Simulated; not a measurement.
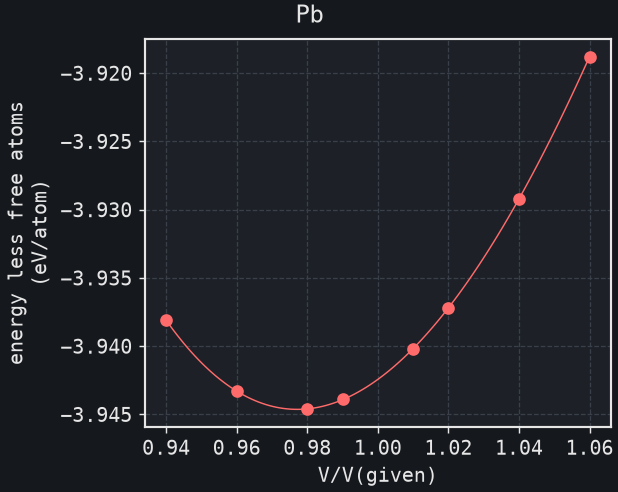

Plotted: energy less free atoms against V/V(given) for Pb, space group Fd-3m (No. 227).

Starting cell:
```xyz
2
Lattice="0.0000 3.4390 3.4390 3.4390 0.0000 3.4390 3.4390 3.4390 0.0000" Properties=species:S:1:pos:R:3 pbc="T T T"
Pb    0.0000    0.0000    0.0000
Pb    1.7195    1.7195    1.7195
```

How it was computed, with an electronic-structure code: periodic Kohn-Sham DFT of a crystal at fixed atoms, scaled to the stated factor times the given cell; pressure positive in compression, energy less spherical unpolarised free atoms. Level: LDA, no spin-orbit coupling.

method all-electron LAPW; relativity scalar; k mesh 8×8×8; occupations Fermi–Dirac; smearing width 0.05 eV; basis error target 0.25 (meV/atom); nucleus Gaussian.

V(given) is 40.67 Å³/atom.

From this curve and the settings, what does the calculation give for the pressure at the same points?

The pressure falls from 1.443 GPa at V/V(given) 0.94 to −2.265 GPa at 1.06, and changes sign near 0.98.

```tsv
V/V(given)	pressure (GPa)
0.94	1.443
0.96	0.627
0.98	-0.097
0.99	-0.428
1.01	-1.033
1.02	-1.310
1.04	-1.816
1.06	-2.265
```

Caveats: no spin-orbit coupling on heavy atoms.

Run times: 8 timed runs behind this (inputs of 2 atoms) needed 31 to 42 s of wall time each (median 33 s), on one thread of Arm Neoverse V1. Launch command: `dft run input.yaml --threads 1 --pin off --max-ram 3072MiB --backend cpu --events-out ev --progress --plain --runs-dir out`. The hosts were shared with other jobs. The program was a development build.
